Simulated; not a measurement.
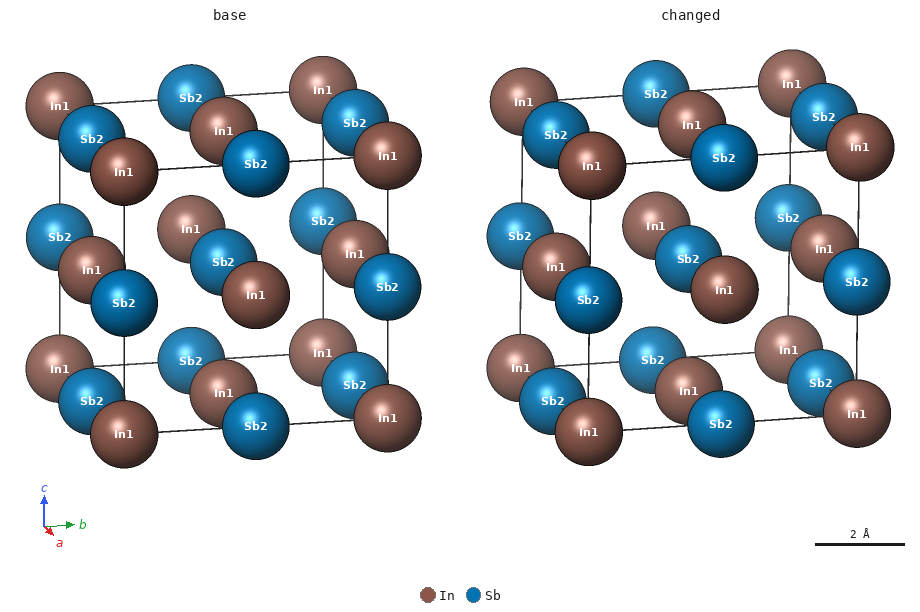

Left: a symmetric starting cell of InSb. Right: the same structure after one change, at the same scale. Style: spheres-only. Shown: the conventional cell (4 times the calculation's cell), slightly off an axis. Lengths and directions refer to the drawn axes.

The calculation used DFT PBE, scalar-relativistic, plane waves, PAW. Set-up: plane-wave cutoff 420 eV; k-point mesh 12 × 12 × 12; occupations gaussian; smearing width 0.1 eV; no spin polarisation.

What distinguishes the right structure from the left one?

Answer. The cell is strained by +3.6 % along [1 1 1] and +0.6 % across it (volume +4.8 %) and atoms are displaced by 0.03 Å relative to the cell: In1 0.03 Å along [1 1 1], Sb2 0.03 Å along [−1 −1 −1]. No relaxation follows. The starting cell wasn't computed here and needn't be at equilibrium, so the pressure needn't be due to the change alone.

What does the change do?

Answer. The pressure is −1.9 GPa (not all of it need come from the change, since the unchanged cell can be under pressure at this level too). The principal stresses (compression positive) are −2.1 GPa along [1 1 1] and −1.8 GPa across it. The largest forces, 0.1 eV/Å, act on In1 and Sb2; on In1 it points along [−1 −1 −1]. The forces point straight back along the displacements (cosine −1.00). Some distances before and after: In–Sb 3.074 → 3.086 to 3.159 Å. The space group (tolerance 0.01 Å) goes from Fm-3m (No. 225) to R3m (No. 160).

Timing: the PBE single point behind this (2 atoms in its input) took 21 s of wall time on one thread (processor not recorded). The command was `dft run input.yaml --threads 1 --pin off --max-ram 1331MiB --backend cpu --events-out ev --progress --plain --runs-dir out`. The program was a development build.
